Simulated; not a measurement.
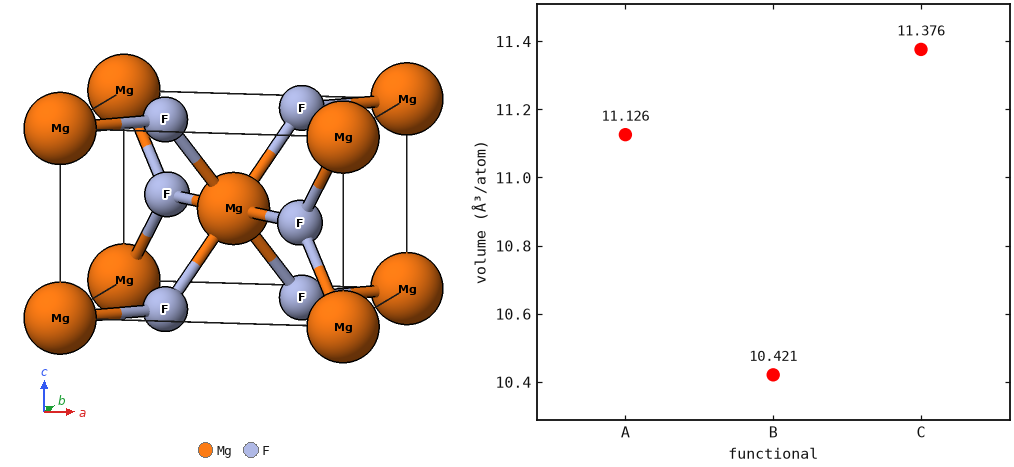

The figure shows the volume by functional for MgF₂, space group P4_2/mnm (No. 136). The labels are replaced by letters. In alphabetical order the cases are: LDA; PBE; PBE+D3(BJ). The conventional cell is drawn beside the plot.

Cell as given: a = 4.625 Å, b = 4.625 Å, c = 3.052 Å, α = 90.00°, β = 90.00°, γ = 90.00°; 6 atoms.

Method: volume and cell lengths of one structure relaxed by several density functionals; plane waves with PAW datasets, Γ-centred k mesh. All runs: no spin polarisation.

occupations Gaussian; smearing width 0.02 eV.

The space group named is that of the starting cell.

Question: Which letter stands for which functional?

Answer: A: PBE+D3(BJ) (11.1 Å³/atom); B: LDA (10.4 Å³/atom); C: PBE (11.4 Å³/atom).

Timing: 3 of the runs behind this (inputs of 6 atoms) took 17 to 23 s of wall time each, on 1 to 2 threads of Arm Neoverse V1 or Intel Xeon 6975P-C (Granite Rapids). The hosts were shared with other jobs. The program was a development build.
